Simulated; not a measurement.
```cif
data_structure
_symmetry_space_group_name_H-M 'P 1'
_symmetry_Int_Tables_number 1
_cell_length_a 4.0584
_cell_length_b 4.0584
_cell_length_c 26.5978
_cell_angle_alpha 90.000
_cell_angle_beta 90.000
_cell_angle_gamma 120.000
_cell_volume 379.38
loop_
_atom_site_label
_atom_site_type_symbol
_atom_site_fract_x
_atom_site_fract_y
_atom_site_fract_z
_atom_site_occupancy
Sn1 Sn 0.33333 0.66667 0.28049 1
S1 S 0.66667 0.33333 0.33134 1
Sn2 Sn 0.00000 0.00000 0.40966 1
S2 S 0.33333 0.66667 0.46055 1
Sn3 Sn 0.66667 0.33333 0.53976 1
S3 S 0.00000 0.00000 0.59012 1
Sn4 Sn 0.33333 0.66667 0.67046 1
S4 S 0.66667 0.33333 0.71762 1
```

All numbers below come from DFT PBEsol, scalar-relativistic, plane waves, PAW.

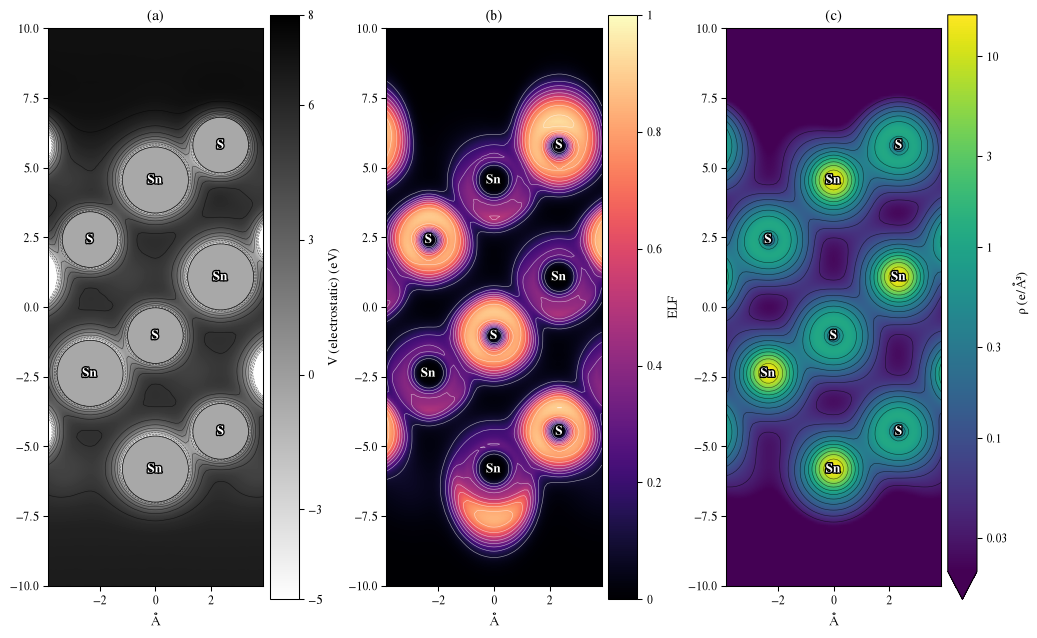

SnS (slab). (a) electrostatic potential (local pseudopotential plus Hartree) felt by an electron; (b) electron localisation function; (c) valence pseudo-density on the (110) plane of the calculation cell, a cut from vacuum to vacuum. Grey discs cover the atomic cores in the potential map.

In a PAW calculation such maps are meaningful between the atoms, not at the nuclei.

**Describe what can be read from this map.**

Atoms in the plane: Sn and S.
Sn–S (2.66 Å): ρ is about 0.38 e/Å³ halfway; the ELF peaks at about 0.85 in the valence shell of S, 0.8 Å from its nucleus, and is about 0.50 at the midpoint.
Sn–S (2.71 Å): ρ at the midpoint is about 0.34 e/Å³; the ELF peaks at about 0.85 in the valence shell of S, 0.8 Å from its nucleus, and is about 0.45 at the midpoint.
The density dies away to nearly zero in the vacuum.
The ELF also peaks beside S, away from the bonds: lone-pair regions.

**Does the calculation give a band gap?**

It has no gap at the Fermi level in this calculation.

The PBEsol relaxation behind this (8 atoms in its input) took 3.1 min on one thread of Arm Neoverse V2, with a peak memory of 0.57 GiB. Launch command: `dft run input.yaml --threads 1 --pin off --max-ram 2560MiB --backend cpu --events-out ev --progress --plain --runs-dir out`. The host was shared with other jobs. The program was a development build.
